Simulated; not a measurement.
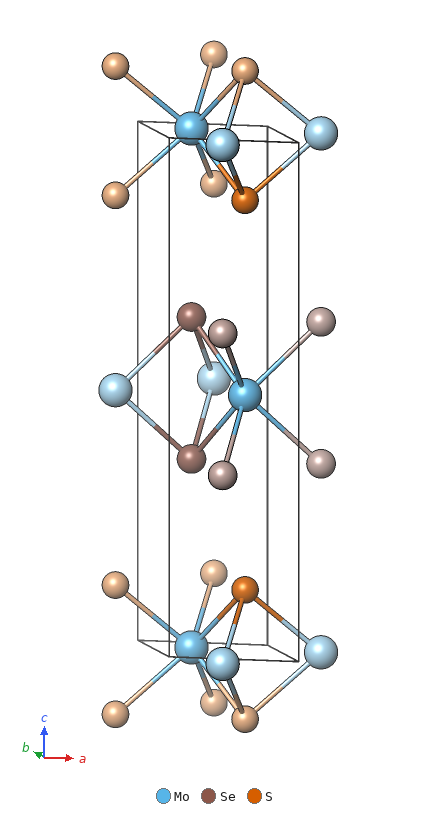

An orthographic ball-and-stick view of the structure, slightly off an axis. The lines enclose the conventional unit cell; boundary atoms appear with their images. Bonds that leave the box are completed with the atoms at their other ends, in fainter colours. Cell: a = 3.21 Å, b = 3.21 Å, c = 12.41 Å, α = 90.00°, β = 90.00°, γ = 120.00°.

It derives from a structure listed in the Materials Project. Earlier steps of the study may have refined or changed the cell and positions. The program was used for an electronic-structure calculation on it.

### What can be read from this drawing?

It has the composition MoSeS. Space group P-6m2 (No. 187), lattice primitive hexagonal. One cell contains 2 Mo, 2 Se, 2 S, 6 atoms in all. About every Se there are three Mo in a trigonal pyramidal arrangement at about 2.5 Å. S bonds to three Mo in a trigonal pyramidal arrangement at about 2.4 Å. Mo takes two kinds of site: 1c with six S in a trigonal prismatic arrangement at about 2.4 Å; 1f with six Se in a trigonal prismatic arrangement at about 2.5 Å. Some metal-metal contacts may not be counted. The contacts within bonding distance build MoS2 and MoSe2 layers parallel to (001).

Electronic-structure method: unnamed code, DFT PBE+D3(BJ), scalar-relativistic, plane waves, PAW. Parameters: a plane-wave cutoff of 420 eV, k-points on a 12×12×4 grid, Gaussian smearing of 0.02 eV, no spin polarisation.

### What does the calculation say: metal or gapped?

A semiconductor at this level, with a gap of 0.66 eV, indirect.

### Predict the Bader charges.

Mo +0.94 to +1.24 e; Se -0.46 e; S -0.63 e.

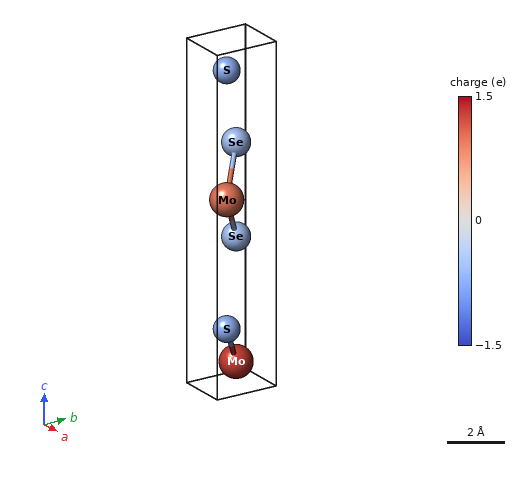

The atoms coloured by those charges. The run's cell of 6 atoms is drawn, so axes and origin can differ from the first picture.

### Is the structure in equilibrium?

Yes. All forces vanish to within 0.01 eV/Å. The pressure is 0.0 GPa, close to zero.

Timing: the PBE+D3(BJ) single point behind this (6 atoms in its input) took 1.9 min of wall time on 2 threads of Arm Neoverse V2, with a peak memory of 0.89 GiB. Launch command: `dft run input.yaml --threads 2 --pin off --max-ram 5120MiB --backend cpu --events-out ev --progress --plain --runs-dir out`. The host was shared, so the time is rough. The program was a development build.
